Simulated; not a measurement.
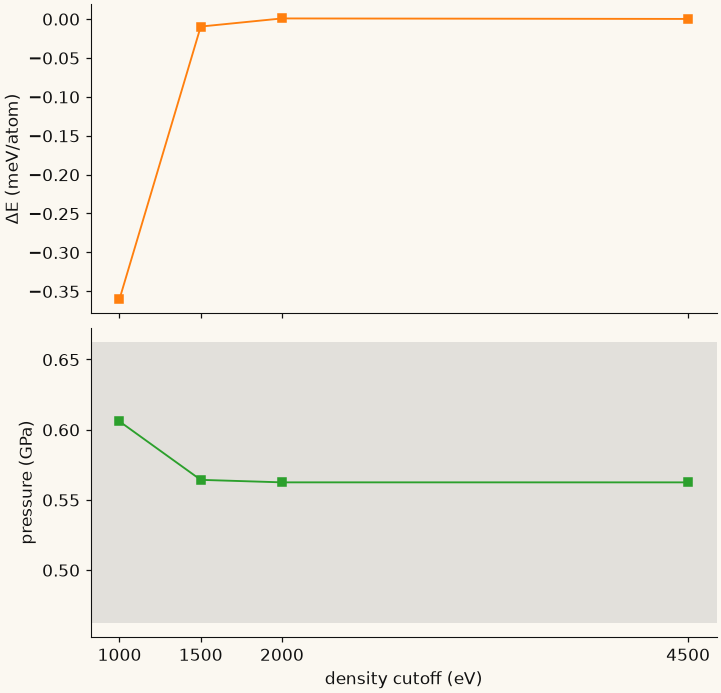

Scan of the density cutoff.
- system: AlNi (Cmmm, 2 atoms in the cell)
- method: DFT r2SCAN, scalar-relativistic, plane waves, PAW; cutoff 500 eV, 16×16×14 k-mesh, Gaussian smearing of 0.1 eV, no spin polarisation
ΔE is the free energy less its value at the largest setting, 4500 eV.
Dashed lines or grey bands mark the tolerance: 0.1 GPa.

Q: What is enough for the free energy to 1 meV/atom?

A: The free energy is within 1 meV/atom of the largest setting's value at every setting shown, 1000 eV included. The largest deviation is 0.4 meV/atom.

Q: And the pressure, to 0.1 GPa?

A: The pressure is within 0.1 GPa of the largest setting's value at every setting shown, 1000 eV included. The largest deviation is 0.04 GPa.

Run times: 4 timed runs behind this (r2SCAN single point; inputs of 2 atoms) took 34 to 50 s of wall time each, on one thread of Arm Neoverse V1. The hosts were shared with other jobs. The program was a development build.
